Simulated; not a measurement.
# WTe2: single-point calculation

- system: WTe2 (P-6m2, 9 atoms in the cell)
- method: DFT, PBE, dispersion d3bj, plane waves, PAW, no spin polarisation

The structure derives from a Materials Project entry.

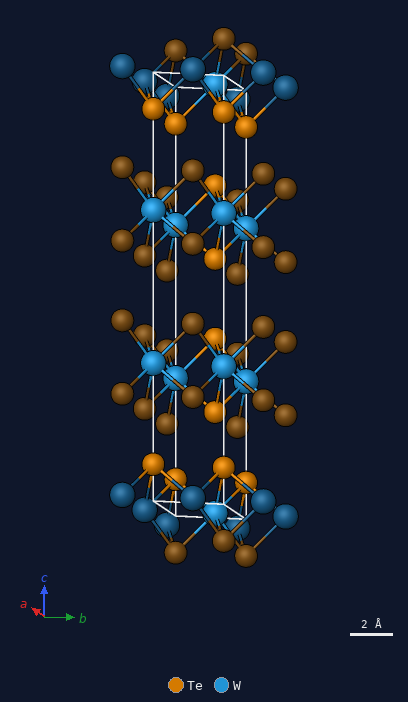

Figure 1. The structure (ball-and-stick view of the cell of the calculation, seen at an oblique angle; neighbours outside the cell are drawn fainter). An atom can appear more than once, as a periodic image. Near neighbours in the periodic cell (some may lie outside the picture): Te has 3 W at 2.72 Å; W has 6 Te at 2.72 Å.

### Input
```yaml
crystal:
  lattice:
    - [3.49972841, 0.0, 0.0]
    - [-1.749864205, 3.0308537094, 0.0]
    - [0.0, 0.0, 21.3560364313]
  atoms:
    - { symbol: Te, position: [0.0, 0.0, 0.0854825531] }
    - { symbol: Te, position: [0.3333333333, 0.6666666667, 0.5930622686] }
    - { symbol: Te, position: [0.3333333333, 0.6666666667, 0.2359130389] }
    - { symbol: Te, position: [0.3333333333, 0.6666666667, 0.7640869611] }
    - { symbol: Te, position: [0.3333333333, 0.6666666667, 0.4069377314] }
    - { symbol: Te, position: [0.0, 0.0, 0.9145174469] }
    - { symbol: W, position: [0.0, 0.0, 0.6785452712] }
    - { symbol: W, position: [0.0, 0.0, 0.3214547288] }
    - { symbol: W, position: [0.3333333333, 0.6666666667, 0.0] }
basis:
  ecutwfc: 420
kpoints:
  mp_grid: { grid: [12, 12, 2] }
hamiltonian:
  xc: pbe
  dispersion: d3bj
scf:
  occupations: { method: gaussian, width: 0.02 }
output:
  forces: true
  eigenvalues: true
  stress: true
```

Launched with:
```bash
dft run input.yaml --threads 4 --pin off --max-ram 10240MiB --backend cpu --events-out ev --progress --plain --runs-dir out
```

### The program's output
```
Engine: dft, aarch64-unknown-linux-gnu
Pseudopotentials: kind: paw
Pseudopotential: Te, paw, valence charge 16, recommended cutoff 420 eV (normal), Te.paw
Pseudopotential: W, paw, valence charge 14, recommended cutoff 420 eV (normal), W.paw
Functional definition: PBE
  parameter kappa = 0.804
  parameter beta = 0.06672455060314922
  exchange = pbe_x(kappa = kappa, mu = beta*pi^2/3)
  correlation = pbe_c(beta = beta)
Crystal: 9 atoms, lattice volume = 226.527 Å³
Basis set: ecut = 420 eV, 4421 PW (Γ), exchange–correlation on 48×48×288 points (8 copies of the dense FFT grid, shifted against one another)
Bands: 83, of which v1, the nominal top of the filled ones, is band 69 counted from 1 (68 counted from 0)
Symmetry: 12 space group operations
Space group: P-6m2 (ITA 187), of the structure as read, at distance tolerance 6.1e-5 Å
k-points: 38 of 288 (time reversal used)
Non-local potential: Te, projectors of the file, l = 0: 2, l = 1: 2, l = 2: 2, l = 3: 2
Non-local potential: W, projectors of the file, l = 0: 3, l = 1: 2, l = 2: 2, l = 3: 1
PAW form: soft (Blöchl's): semilocal exchange-correlation on the pseudo side does not see the compensation charge
PAW one-centre angular grid: Te, 590 points (default); XC on 64 Gauss nodes
PAW one-centre angular grid: W, 590 points (default); XC on 64 Gauss nodes
Initial density: superposition of atomic densities (neutral atoms: chi_scale 0, normalization atom), corrected by the library's trained network
Initial wavefunctions: pseudopotential atomic-orbital guess
Functional: x = pbe(κ = 0.804, μ = 0.2195149727645171), c = pbe(β = 0.06672455060314922)
SCF iter   1: F=—  HF=-73039.332387 eV  |F-HF|=—  |Δ(HF+E_count)|=         —  Δρ=4.05e-3  dr2=2.14e-2  ethr=1.77e-3  ⟨swp⟩=6.7  Hψ=13588  notcnv=0  defer=5
preconditioner: auto → Resta (q_TF=auto, 2.512 Å⁻¹)  ε∞=6.7  [insulator: Δε(μ)=0.844 eV  Ē_g=7.602 eV  σ=0.020 eV  W_gap=1.00  n_scr=70 (ndim 8)  ℏωp=18.1 eV  f_vac=0.046  D(μ)=0.00/eV (n_scr^D=0)  ε∞_Penn≈6.7]
SCF iter   2: F=—  HF=-73039.343116 eV  |F-HF|=—  |Δ(HF+E_count)|=   1.07e-2  Δρ=2.37e-3  dr2=6.50e-3  ethr=1.55e-5  ⟨swp⟩=2.0  Hψ=4631  notcnv=0  defer=214
SCF iter   3: F=—  HF=-73039.349314 eV  |F-HF|=—  |Δ(HF+E_count)|=   6.20e-3  Δρ=6.55e-4  dr2=3.65e-3  ethr=4.71e-6  ⟨swp⟩=2.0  Hψ=4255  notcnv=0  defer=138
automatic band count: iteration 3 solves 81 bands in place of 83: the levels show a gap, and the empty bands left out lie too high to hold charge; the band table lists the bands solved (type scf.n_extra_bands for more)
SCF iter   4: F=—  HF=-73039.349226 eV  |F-HF|=—  |Δ(HF+E_count)|=   8.78e-5  Δρ=1.68e-4  dr2=1.15e-4  ethr=2.65e-6  ⟨swp⟩=2.0  Hψ=3587  notcnv=0  defer=138
SCF iter   5: F=—  HF=-73039.349278 eV  |F-HF|=—  |Δ(HF+E_count)|=   5.21e-5  Δρ=9.41e-5  dr2=4.47e-5  ethr=8.30e-8  ⟨swp⟩=2.0  Hψ=3854  notcnv=0  defer=138
SCF iter   6: F=—  HF=-73039.349433 eV  |F-HF|=—  |Δ(HF+E_count)|=   1.54e-4  Δρ=3.76e-5  dr2=2.07e-5  ethr=3.24e-8  ⟨swp⟩=2.0  Hψ=3927  notcnv=0  defer=138
SCF iter   7: F=—  HF=-73039.349434 eV  |F-HF|=—  |Δ(HF+E_count)|=   1.43e-6  Δρ=1.59e-5  dr2=1.24e-6  ethr=1.50e-8  ⟨swp⟩=2.0  Hψ=3632  notcnv=0  defer=138
SCF iter   8: F=—  HF=-73039.349436 eV  |F-HF|=—  |Δ(HF+E_count)|=   1.72e-6  Δρ=1.20e-5  dr2=1.17e-6  ethr=8.97e-10  ⟨swp⟩=2.1  Hψ=3938  notcnv=0  defer=138
SCF iter   9: F=-73039.349436 eV  HF=-73039.349436 eV  |F-HF|=6.84e-8  |Δ(HF+E_count)|=   1.45e-7  Δρ=3.02e-6  dr2=3.47e-8  ethr=7.25e-11  ⟨swp⟩=8.6  Hψ=12399  notcnv=0
SCF 1 converged in 9 iterations: F = -73039.349436 eV  dr2 = 3.47e-8
  greatest PAW one-centre occupation: 0.999 electrons in one spin orbital (limit 2), on the W atom at site 7 (counted from 0), in its partial waves of l = 0
```

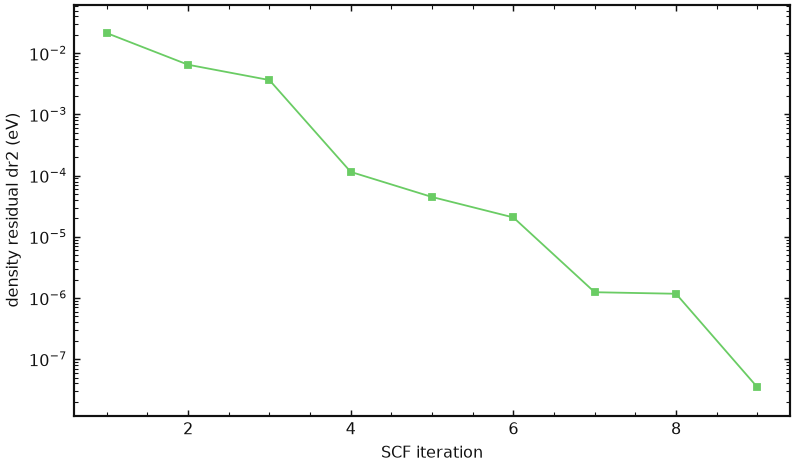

Figure 2. Convergence of the self-consistent field: density residual dr2 against the SCF iteration. The residual falls at every step.

```
SCF converged after 9 iterations
Free energy (F): -73039.349436 eV
Harris-Foulkes:  -73039.349436 eV  (|F-HF|=6.84e-8)
Internal energy: -73039.349436 eV  (E = F + TS)
E sigma→0 (E₀):  -73039.349436 eV
Fermi energy:    13.272472 eV
--- Per-component energies (eV) ---
  E_band       = -1820.565391
  E_kinetic    = 2442.645794
  E_local      = -11359.838244  (includes V_loc(G=0)·N_el)
  E_nonlocal   = -1854.810302
  E_hartree    = 6478.605016
  E_xc         = -1549.257645
  E_vxc        = -1345.277918  (∫ρ·V_xc dr)
  E_paw        = -53665.398422  (= ΣΔE_a)
  E_vpaw       = -2660.489040  (= ΣTr[D̂ρ^β])
  E_aug_tail   = -0.001184  (compensation charges beyond the density's cutoff)
  E_ewald      = -13526.524255
  E_disp       = -4.770196  (pairwise vdW)
  E_smearing   = -0.000000  (= −TS)
  E_closure    = 0.000000  (closes the sum)
  Σ components = -73039.349436   (vs F -73039.349436, Δ=0.00e0)
--- Forces (eV/Å), atoms counted from 1 ---
  atom   1  Te    -0.00000000    -0.00000000     0.00042420
  atom   2  Te     0.00000000     0.00000000    -0.00064963
  atom   3  Te    -0.00000000     0.00000000     0.00006928
  atom   4  Te    -0.00000000     0.00000000    -0.00006928
  atom   5  Te    -0.00000000     0.00000000     0.00064963
  atom   6  Te    -0.00000000    -0.00000000    -0.00042420
  atom   7  W      0.00000000    -0.00000000    -0.00048739
  atom   8  W      0.00000000    -0.00000000     0.00048739
  atom   9  W     -0.00000000     0.00000000     0.00000000
  max |Σ_I F_I| component: 1.04e-16 eV/Å
--- Stress (GPa, compression-positive) ---
        0.000992       0.000000       0.000000
        0.000000       0.000992       0.000000
        0.000000       0.000000      -0.006592
  P = ⅓ Tr σ = -0.0015 GPa (-0.015 kbar)
--- Band table (eV; the first three rows and the last of 38) ---
  k-point 0: bands = ["-61.0942", "-61.0942", "-61.0934", "-25.3774", "-25.3774", "-25.3737", "-25.3282", "-25.3282", "-25.3259", "-25.3259", "-25.3259", "-25.3259", "-23.9382", "-23.9382", "-23.9271", "-23.9271", "-23.9271", "-23.9271", "-23.9262", "-23.9262", "-23.9030", "-23.9030", "-23.9029", "-23.9029", "-23.8826", "-23.8826", "-23.8763", "-23.8705", "-23.8705", "-23.8699", "-23.8699", "-23.8684", "-23.8677", "-23.8677", "-23.8660", "-23.8657", "-23.8409", "-23.8409", "-23.8406", "-23.8406", "-23.8371", "-23.8352", "-0.6462", "-0.4805", "-0.3785", "0.4628", "0.6392", "0.9135", "6.2984", "6.9976", "7.3117", "9.8454", "10.1821", "10.9625", "10.9625", "10.9815", "10.9815", "10.9815", "10.9815", "11.6879", "11.8781", "11.8781", "11.8981", "11.8981", "11.9217", "11.9217", "12.0046", "12.7089", "12.8195", "15.8284", "15.8284", "15.8544", "15.8544", "15.9834", "15.9834", "16.0357", "16.0357", "16.2421", "16.2421", "16.2868", "16.2868"]
  k-point 1: bands = ["-61.0942", "-61.0942", "-61.0934", "-25.3774", "-25.3774", "-25.3737", "-25.3282", "-25.3282", "-25.3259", "-25.3259", "-25.3259", "-25.3259", "-23.9382", "-23.9382", "-23.9271", "-23.9271", "-23.9271", "-23.9271", "-23.9262", "-23.9262", "-23.9030", "-23.9030", "-23.9029", "-23.9029", "-23.8826", "-23.8826", "-23.8763", "-23.8705", "-23.8705", "-23.8700", "-23.8700", "-23.8684", "-23.8677", "-23.8677", "-23.8660", "-23.8657", "-23.8409", "-23.8409", "-23.8406", "-23.8406", "-23.8371", "-23.8352", "-0.6328", "-0.5248", "-0.3389", "0.4047", "0.7314", "0.8704", "6.4038", "6.7018", "7.5704", "9.4577", "10.8513", "10.9636", "10.9636", "10.9762", "10.9762", "10.9857", "10.9857", "11.1428", "11.8748", "11.8748", "11.9064", "11.9064", "11.9168", "11.9168", "12.2256", "12.6722", "12.8280", "15.8215", "15.8215", "15.8838", "15.8838", "15.9230", "15.9230", "16.1168", "16.1168", "16.1717", "16.1717", "16.3142", "16.3142"]
  k-point 2: bands = ["-61.0940", "-61.0940", "-61.0932", "-25.3787", "-25.3787", "-25.3751", "-25.3350", "-25.3327", "-25.3327", "-25.3303", "-25.3280", "-25.3280", "-23.9367", "-23.9367", "-23.9270", "-23.9263", "-23.9263", "-23.9257", "-23.9257", "-23.9253", "-23.9029", "-23.9029", "-23.9019", "-23.9019", "-23.8827", "-23.8814", "-23.8760", "-23.8704", "-23.8704", "-23.8699", "-23.8698", "-23.8682", "-23.8675", "-23.8670", "-23.8647", "-23.8645", "-23.8417", "-23.8412", "-23.8405", "-23.8401", "-23.8358", "-23.8340", "-0.5405", "-0.3753", "-0.2732", "0.5380", "0.7110", "0.9796", "6.4205", "7.1134", "7.4257", "9.7993", "10.1297", "10.6815", "10.7088", "10.7112", "11.0461", "11.0690", "11.0716", "11.3651", "11.7218", "11.7220", "11.7454", "11.7733", "11.7940", "11.8267", "12.2830", "12.6891", "12.7242", "15.4678", "15.5121", "15.5648", "15.6368", "15.7086", "15.7666", "15.7713", "15.8399", "15.9538", "16.0924", "16.1425", "16.1488"]
  k-point 37: bands = ["-61.0898", "-61.0898", "-61.0890", "-25.4098", "-25.4074", "-25.4074", "-25.3996", "-25.3996", "-25.3967", "-25.3959", "-25.3938", "-25.3938", "-23.9263", "-23.9249", "-23.9225", "-23.9172", "-23.9172", "-23.9140", "-23.9140", "-23.9118", "-23.8956", "-23.8956", "-23.8912", "-23.8912", "-23.8891", "-23.8890", "-23.8737", "-23.8733", "-23.8710", "-23.8709", "-23.8566", "-23.8558", "-23.8545", "-23.8501", "-23.8487", "-23.8465", "-23.8327", "-23.8324", "-23.8254", "-23.8251", "-23.8209", "-23.8189", "2.1320", "2.1371", "2.1774", "2.3186", "2.3261", "2.3928", "7.5358", "7.5662", "7.5901", "7.7092", "7.8419", "7.9282", "8.4113", "8.5252", "8.6827", "8.9109", "9.0548", "9.2071", "9.5475", "9.6070", "9.8237", "10.6672", "10.7590", "10.9187", "12.5630", "12.6514", "12.8536", "13.9550", "13.9589", "13.9600", "14.1191", "14.7884", "15.0437", "15.4749", "15.4902", "15.5941", "16.3699", "16.9455", "17.1033"]
```

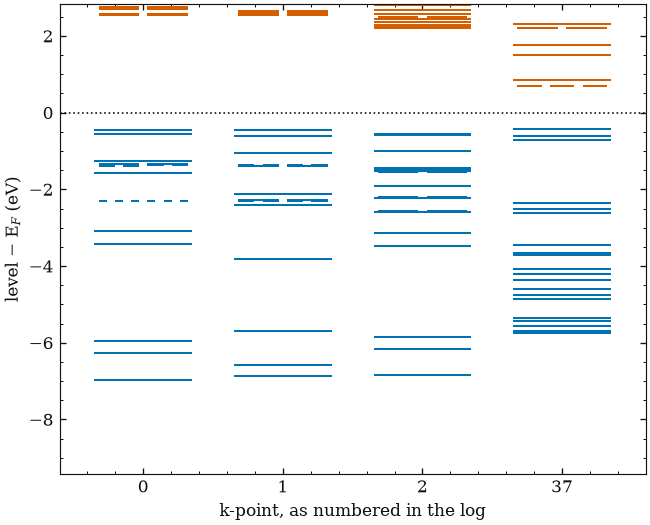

Figure 3. Kohn–Sham levels near the Fermi level (dotted) at the few k-points that the log prints; levels within 0.02 eV of each other stand side by side. Among these points the highest filled and lowest empty levels are 1.10 eV apart; the gap on the full mesh, 0.84 eV, has an edge at a point that isn't printed.

### Results in brief

| quantity | value |
| --- | --- |
| outcome | converged |
| space group (tolerance 0.01 Å) | P-6m2 (187) |
| electrons treated | 138 |
| free energy | −73039.3494 eV |
| Fermi energy | 13.272 eV |
| gap on the k-point mesh | 0.84 eV |
| pressure | 0.00 GPa |
| largest force (length of the vector) | 0.001 eV/Å |
| hardware | 4 threads of Arm Neoverse V1, 24 GiB of memory available, shared host |
| wall time | 18 s (CPU time 73 s) |
| peak memory | 0.97 GiB |

### Notes

Spin–orbit coupling is left out, which matters for W.
